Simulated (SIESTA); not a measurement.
**A series of single points on C**

System: C (12 atoms in the cell).
Method: Kohn-Sham DFT of a periodic cell, AM05, PseudoDojo 0.4 standard, converted to PSML, no spin polarisation (SIESTA 5.4.2).

The 7 runs differ only in the geometry, by an even scaling of the cell at fixed fractional positions. The structure derives from an entry of the Crystallography Open Database.

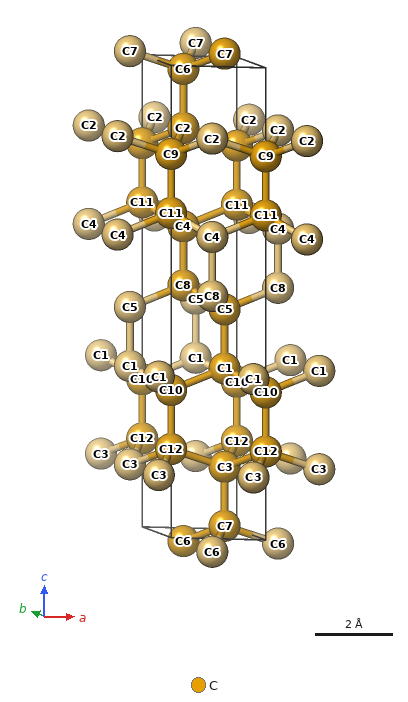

Figure 1. The structure of run 4 (ball-and-stick view of the cell of the calculation, seen slightly off an axis; neighbours outside the cell are drawn fainter; atoms are numbered from 1 in the order of the input). An atom can appear more than once, as a periodic image.

### Input of run 4
```
SystemName                      Carbon
SystemLabel                     C
NumberOfSpecies                 1
NumberOfAtoms                   12
%block ChemicalSpeciesLabel
  1   6 C
%endblock ChemicalSpeciesLabel

LatticeConstant                 1.0 Ang
%block LatticeVectors
     2.5221000000     0.0000000000     0.0000000000
    -1.2610500000     2.1842026709     0.0000000000
     0.0000000000     0.0000000000    12.3557000000
%endblock LatticeVectors
AtomicCoordinatesFormat         Fractional
%block AtomicCoordinatesAndAtomicSpecies
     0.6666666667     0.3333333333     0.3541700000  1  C
     0.3333333333     0.6666666667     0.8541700000  1  C
     0.6666666667     0.3333333333     0.1458300000  1  C
     0.3333333333     0.6666666667     0.6458300000  1  C
     0.6666666667     0.3333333333     0.4791700000  1  C
     0.3333333333     0.6666666667     0.9791700000  1  C
     0.6666666667     0.3333333333     0.0208300000  1  C
     0.3333333333     0.6666666667     0.5208300000  1  C
     0.0000000000     0.0000000000     0.8125000000  1  C
     0.0000000000     0.0000000000     0.3125000000  1  C
     0.0000000000     0.0000000000     0.6875000000  1  C
     0.0000000000     0.0000000000     0.1875000000  1  C
%endblock AtomicCoordinatesAndAtomicSpecies

%block kgrid.MonkhorstPack
    8   0   0  0.0
    0   8   0  0.0
    0   0   2  0.0
%endblock kgrid.MonkhorstPack
XC.Functional                   GGA
XC.Authors                      AM05
PAO.BasisSize                   DZP
PAO.EnergyShift                 0.003 Ry
Mesh.Cutoff                     500 Ry
OccupationFunction              FD
ElectronicTemperature           0.05 eV
MaxSCFIterations                120
SCF.MustConverge                false
SCF.Mixer.Method                Pulay
SCF.Mixer.Weight                0.25
SCF.Mixer.History               8
SCF.DM.Tolerance                5.0e-05
SCF.H.Tolerance                 1.0e-03 eV
WriteForces                     true
Charge.Mulliken                 end
```

Command:
```bash
siesta < C.fdf > C.out 2>&1
```

Run 2 differs from it as follows:
```diff
-     2.5221000000     0.0000000000     0.0000000000
-    -1.2610500000     2.1842026709     0.0000000000
-     0.0000000000     0.0000000000    12.3557000000
+     2.4880133891     0.0000000000     0.0000000000
+    -1.2440066945     2.1546827999     0.0000000000
+     0.0000000000     0.0000000000    12.1887106107
```

### Results, with one run withheld

```tsv
run	volume per atom (Å³)	free energy per atom, from the lowest run given (meV)	pressure (GPa)	gap on the mesh (eV)
1	5.332	39.87	35.03	4.52
2	5.445	?	?	?
3	5.559	6.02	13.36	4.41
4	5.672	0.00	3.84	4.36
5	5.786	0.43	−4.90	4.31
6	5.899	6.78	−12.92	4.26
7	6.012	18.53	−20.19	4.21
```

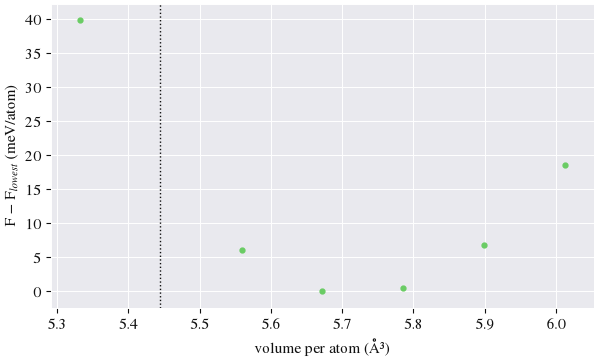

Figure 2. Free energy per atom of the runs given; the dotted line marks run 2.

What should run 2 give?

A cubic polynomial in V^(−2/3) (the Birch–Murnaghan form), fitted to the 6 runs given, misses them by under 0.01 meV per atom. With x = V^(−2/3) − 0.31329 Å⁻², it reads F = −0.50222 + 240.4 x + 1.8199e+05 x² − 2.0049e+05 x³ (meV per atom). At run 2 it gives 19.17 meV per atom, and the run itself gives 19.12. The slope of the fit gives a pressure −dF/dV of 23.78 GPa there, and the run prints 23.77 GPa. The fit has its minimum at 5.721 Å³ per atom, where V d²F/dV² gives 444 GPa. Cell shape and fractional positions are held, so this is the stiffness under even scaling; the relaxed bulk modulus wasn't computed. The gap on the mesh goes, without turning, from 4.52 eV in run 1 to 4.21 eV in run 7; run 2 has 4.47 eV. These are gaps of this functional on this mesh, which can miss the band edges; they aren't the measured gap.

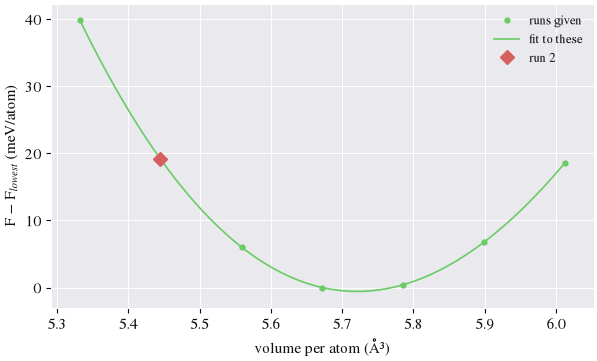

Figure 3. The fit and the withheld run.

### Some lines of the output (run 2)
```
[...]
outcell: Cell volume (Ang**3)        :     65.3422
stepf: Fermi-Dirac step function
siesta: Etot    =     -1954.336690
siesta: FreeEng =     -1954.336690
        iscf     Eharris(eV)        E_KS(eV)     FreeEng(eV)     dDmax    Ef(eV) dHmax(eV)
siesta: E_KS(eV) =            -1954.9636
siesta: E_KS - E_eggbox =     -1954.9636
siesta: Etot    =     -1954.963611
siesta: FreeEng =     -1954.963611
siesta:         Fermi =      -5.121664
siesta: Cell volume =         65.342211 Ang**3
    Orbital volume contribution        =           7.054791 eV
```

Notes on the run: xc_check: WARNING: Pseudopotential generated with GGA PBEsol functional. Points of doubt noted for this run: mulliken charges of long orbitals. With a small basis of atomic orbitals these values can differ much from converged plane-wave results.

Timing: 7 timed runs behind this (AM05 single point; inputs of 12 atoms) took 90 s to 1.9 min of wall time each (median 1.7 min), on one thread of Intel Xeon 6975P-C (Granite Rapids). The hosts were shared with other jobs.
